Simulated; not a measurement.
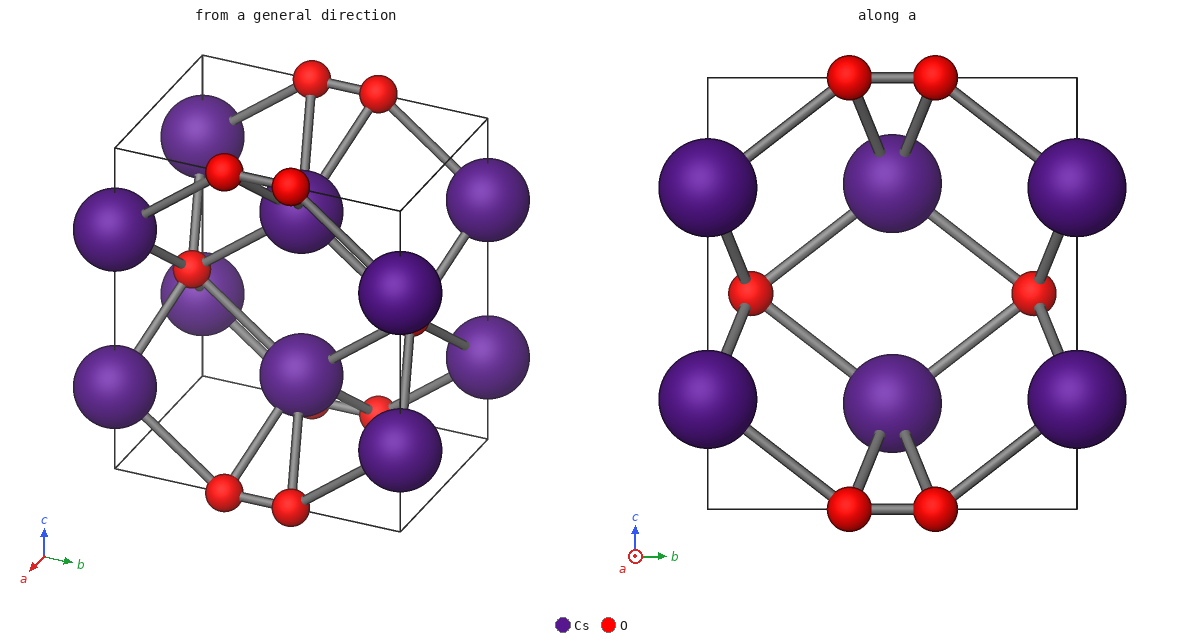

Shown here is a ball-and-stick view of the crystal, taken from a general direction and along the a axis. One conventional unit cell is framed, with atoms on its boundary repeated.

Cell dimensions are a = 4.272 Å, b = 6.365 Å, c = 7.440 Å, α = 90.00°, β = 90.00°, γ = 90.00°.

The composition is CsO.

**Lattice type?**

Body-centred orthorhombic.

**Which of the 230 space groups is it?**

Immm (No. 71), with Cs on 4i and O on 4g.

Its origin is a structure listed in the Materials Project. It was relaxed with DFT, PBEsol, plane waves, PAW.

Time and hardware: the PBEsol relaxation behind this (4 atoms in its input) took 13 s on 2 threads of AMD EPYC 7R13 (Zen 3), with a peak memory of 0.64 GiB. The host was shared, and the program was a development build.
